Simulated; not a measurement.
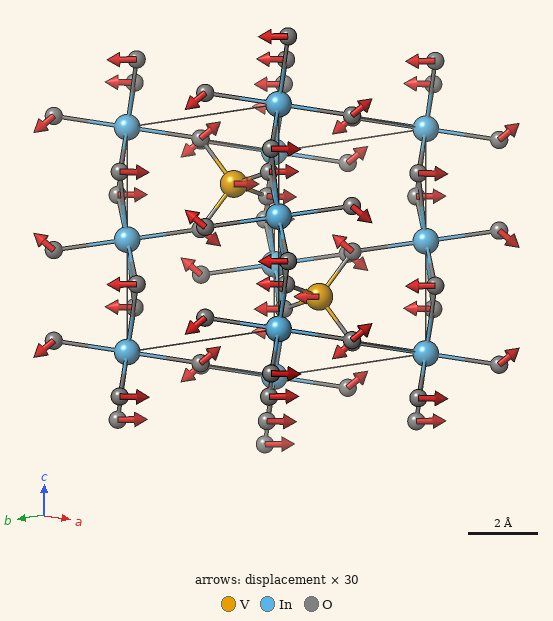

A relaxation of solid VInO$_{4}$ (built on the database structure type). The starting structure is drawn; red arrows show the displacements (the part carried along by the change of the cell is left out), magnified 30 times.

The picture is a ball-and-stick view of the cell of the calculation, seen from a free direction.

Theory: DFT, r2SCAN, plane waves, PAW. Settings: plane-wave cutoff 500 eV; k-point mesh 6 × 6 × 4; occupations fermi dirac; smearing width 0.02 eV; no spin polarisation; cell and atoms relaxed; force threshold 0.005 eV/Å.

**Describe the change and its energy.**

The largest moves relative to the cell, 0.030 Å, are those of O atoms. By element the largest moves are O 0.030 Å, V 0.025 Å. In stays in place. Cell: a = b 5.225 → 5.139 Å (−1.6 %), c 6.741 → 6.644 Å (−1.4 %), γ 112.7° → 112.0°. Volume −4.2 %. Some distances before and after: In–O 2.211 → 2.180 Å, In–O 2.161 → 2.136 Å, O–V 1.790 → 1.773 Å, O–V 1.669 → 1.659 Å. The space group stays Cmcm (No. 63). After 7 accepted moves (8 points after the start) the energy has fallen by 7.9 meV per atom. Largest force component: 0.3 eV/Å at the start, 0.00088 eV/Å at the end. Pressure: −4.96 GPa at the start and 0.01 GPa at the end. The SCF was repeated once at an unchanged geometry on a basis and grid sized afresh for the cell, which shifted the energy by 0.4 meV per atom at most. Cost: 19 s on 1 × NVIDIA H100 80GB HBM3 with 2 threads of AMD EPYC 7R13 Processor (Zen 3) (shared host), peak memory 1.3 GiB.
